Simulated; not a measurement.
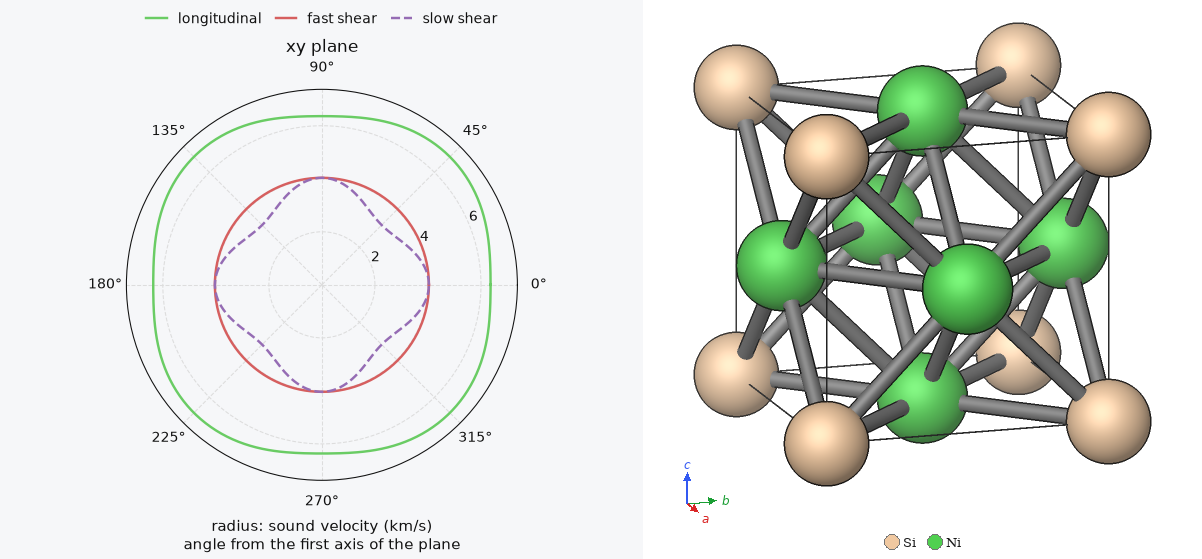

The plot gives the computed sound velocities against the direction of travel in the xy plane, from the elastic constants and the density for SiNi₃, space group Pm-3m (No. 221). The cell is drawn beside the plot.

Structure:
```yaml
crystal:
  lattice:
    - [3.50848, 0.00000, 0.00000]
    - [0.00000, 3.50848, 0.00000]
    - [0.00000, 0.00000, 3.50848]
  atoms:
    - { symbol: Si, position: [0.00000, 0.00000, 0.00000] }
    - { symbol: Ni, position: [0.00000, 0.50000, 0.50000] }
    - { symbol: Ni, position: [0.50000, 0.00000, 0.50000] }
    - { symbol: Ni, position: [0.50000, 0.50000, 0.00000] }
```

Method: elastic stress-strain coefficients at zero temperature from small strains of the given cell, Voigt order xx yy zz yz xz xy, Cartesian axes of the cell vectors; plane waves with PAW datasets, Γ-centred k mesh. Level: PBE, no spin polarisation.

wave cutoff 420 eV; k mesh 14×14×14; occupations Fermi–Dirac; smearing width 0.15 eV; ions relaxed; strain amplitude 0.005.

How fast does sound travel along the Cartesian axes?

Along x the longitudinal wave runs at 6.36 km/s and the transverse ones at 4.04 and 4.04 km/s, the same along y and z; along x + y they run at 6.83, 4.04 and 3.19 km/s (density 7.85 g/cm³).

Keep in mind: metal sensitive to the k mesh; no spin polarisation, a magnetic state may lie lower.

Run time: a run of the PBE elastic-constant calculation behind this (4 atoms in its input) needed 2.4 min (wall time) on one thread of Arm Neoverse V1, with a peak memory of 0.8 GiB. The command was `dft run input.yaml --threads 1 --pin off --max-ram 2560MiB --backend cpu --events-out ev --progress --plain --runs-dir out`. The host was shared, and the program was a development build.
